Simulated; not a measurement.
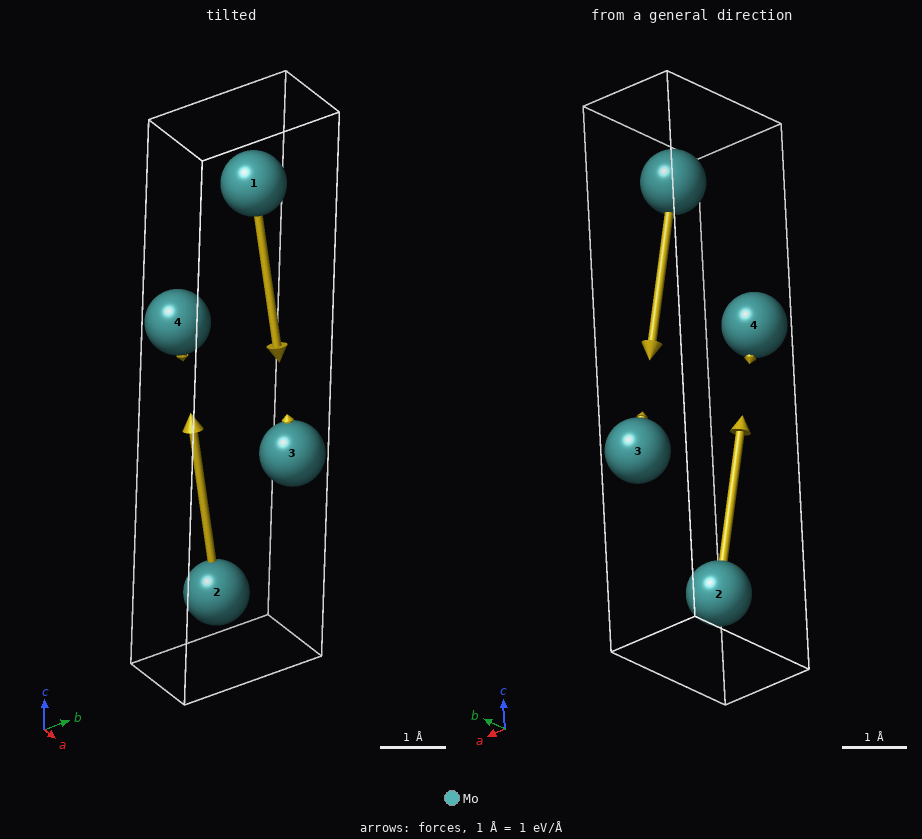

Figure: spheres-only view slightly off an axis and from a general direction. Lines trace the edges of the simulation cell. The arrows are the computed forces on the atoms.

System: Mo. The numbers come from an electronic-structure code, DFT PBEsol, scalar-relativistic, plane waves, PAW, using E_cut = 420 eV, 18×18×6 k-mesh, Gaussian smearing of 0.15 eV, no spin polarisation.

**Judging by the arrows, is the geometry relaxed?**

No. The atoms still feel forces of up to about 2.5 eV/Å, far above a usual threshold of 0.01 to 0.03 eV/Å.

**Which atom feels the largest force?**

Mo1 and Mo2, about 2.5 eV/Å.

The structure was taken from a structure as deposited in the Crystallography Open Database. The cell was then strained or its atoms displaced on purpose. The program was used for an electronic-structure calculation on it.

Time and hardware: the PBEsol single point behind this (4 atoms in its input) took 27 s (wall time) on 2 threads of Arm Neoverse V2, with a peak memory of 0.92 GiB. The host was shared with other jobs. The program was a development build.
